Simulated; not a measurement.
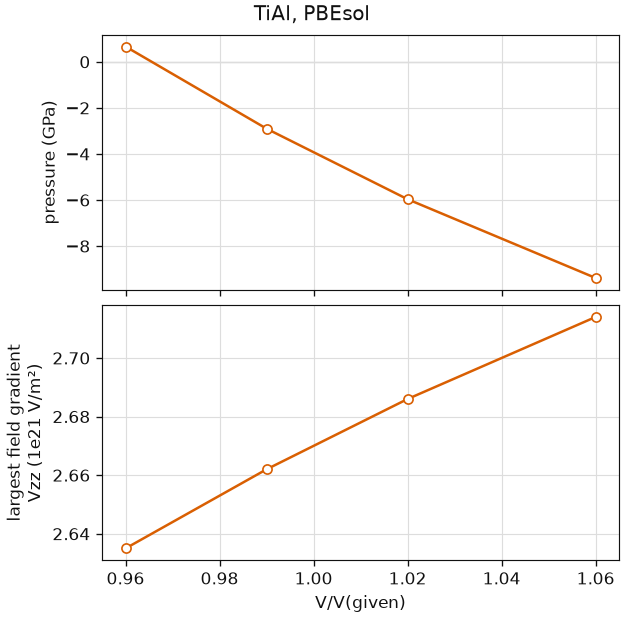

The figure shows the pressure and largest field gradient Vzz against V/V(given) for TiAl, space group P4/mmm (No. 123).

Structure:
```xyz
2
Lattice="2.8373 0.0000 0.0000 0.0000 2.8373 0.0000 0.0000 0.0000 4.0591" Properties=species:S:1:pos:R:3 pbc="T T T"
Ti    0.0000    0.0000    0.0000
Al    1.4186    1.4186    2.0295
```

Calculation: periodic Kohn-Sham DFT of a crystal at fixed atoms, scaled to the stated factor times the given cell; pressure positive in compression. Level: PBEsol.

- method: all-electron PAW
- relativity: scalar
- k mesh: 12×12×8
- occupations: Fermi–Dirac
- smearing width: 0.05 eV
- nucleus: Gaussian

V(given) is 16.34 Å³/atom.

How does the pressure vary with V/V(given)?

It falls from 0.7 GPa at V/V(given) 0.96 to −9.4 GPa at 1.06, and changes sign near 0.97.

What does the largest field gradient Vzz do across the range?

It rises from 2.635 1e21 V/m² at V/V(given) 0.96 to 2.714 1e21 V/m² at 1.06.

Caveats: no gap: field gradients move with the k mesh; the atomic fractions, and in a volume scan the shape, are frozen while scaling, which makes layered, chain and framework solids too stiff.

Time and hardware: 4 timed runs behind this (inputs of 2 atoms) took 12 to 13 s of wall time each, on one thread of Arm Neoverse N1. Launch command: `dft run input.yaml --threads 1 --pin off --max-ram 3072MiB --backend cpu --events-out ev --progress --plain --runs-dir out`. The hosts were shared, and the program was a development build.
